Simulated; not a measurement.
The input:

```yaml
crystal:
  lattice:
    - [2.34185, -1.7113, 0.0]
    - [2.34185, 1.7113, 0.0]
    - [-0.8500274268, 0.0, 5.0578693947]
  atoms:
    - { symbol: Cu, position: [0.5, 0.0, 0.5] }
    - { symbol: Cu, position: [0.0, 0.5, 0.0] }
    - { symbol: O, position: [0.4184, 0.5816, 0.75] }
    - { symbol: O, position: [0.5816, 0.4184, 0.25] }
hamiltonian:
  xc: lda
  pseudopotentials: { kind: paw }
kpoints:
  mp_grid: { grid: [10, 10, 5] }
  band_path:
    path:
      - [[0.0, 0.0, 0.0], [-0.5, -0.5, 0.0], [-0.5247847702, -0.5247847702, 0.3275098836], [-0.5, -0.5, 0.5], [-0.6335075857, -0.3664924143, 0.5]]
      - [[-0.3664924143, 0.3664924143, 0.5], [0.0, 0.0, 0.5], [-0.4752152298, -0.4752152298, 0.6724901164]]
      - [[-0.5, -0.5, 0.0], [-0.612731633, -0.387268367, 0.0]]
      - [[-0.387268367, 0.387268367, 0.0], [0.0, 0.0, 0.0], [-0.5, 0.0, 0.0]]
      - [[-0.5, 0.0, 0.5], [0.0, 0.0, 0.0]]
    npoints: 14
scf:
  occupations: { method: fermi_dirac, width: 0.05 }
  n_extra_bands: 10
output:
  forces: true
  stress: true
  eigenvalues: true
  fatbands: false
```

System: CuO, space group C2/c (No. 15), 4 atoms in the primitive cell.

LDA, built-in PAW, no spin polarisation, no spin-orbit coupling, 10×10×5 k mesh, 420 eV cutoff, Fermi-Dirac smearing of 0.05 eV.

Predict the main features of the band structure. The path is Γ–Y–F–L–I|I1–Z–F1|Y–X1|X–Γ–N|M–Γ.

A metal: 2 bands cross the Fermi level along this path. Bands cross the Fermi level on Γ–Y, F–L, I1–Z, Z–F1, X–Γ, Γ–N and M–Γ, and not on Y–F, L–I and Y–X1. At Γ the nearest levels lie 1.64 eV below and 0.22 eV above the Fermi level.

The run has no spin polarisation, though such a crystal can be magnetic. Semilocal functionals often make such compounds metallic where correlation or magnetic order opens a gap, which also shifts bond lengths. The PAW data sets were made with another functional. The cell is at −10 GPa in this functional. In reduced coordinates of the cell that was run, Y is (−0.5, −0.5, 0), F is (−0.525, −0.525, 0.328), L is (−0.5, −0.5, 0.5), I is (−0.634, −0.366, 0.5), I1 is (−0.366, 0.366, 0.5), Z is (0, 0, 0.5), F1 is (−0.475, −0.475, 0.672), X1 is (−0.613, −0.387, 0), X is (−0.387, 0.387, 0), N is (−0.5, 0, 0) and M is (−0.5, 0, 0.5).

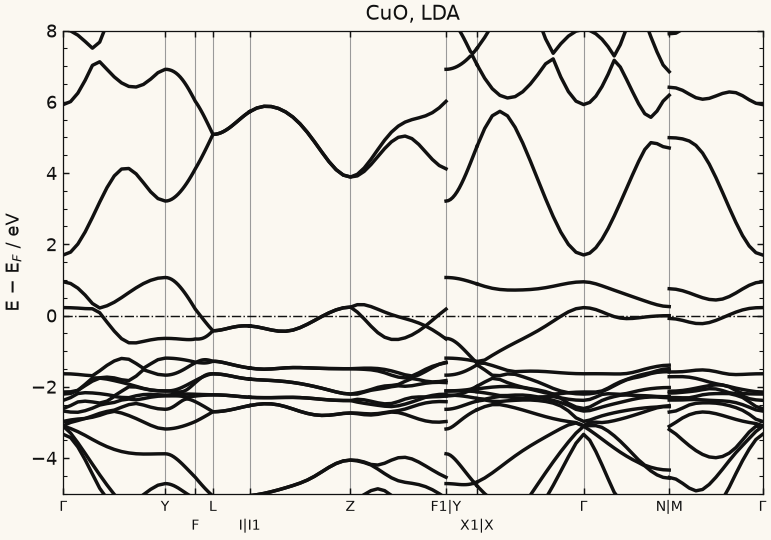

Band structure. Energies are counted from the Fermi level.

Time and hardware: the LDA band structure behind this (4 atoms in its input) took 26 s of wall time on 2 threads of Intel Xeon at 2.5 GHz (Skylake/Cascade Lake), with a peak memory of 0.44 GiB. The command was `dft run input.yaml --threads 2 --pin off --max-ram 5632MiB --backend cpu --events-out ev --progress --plain --runs-dir out`. The host was shared with other jobs. The program was a development build.
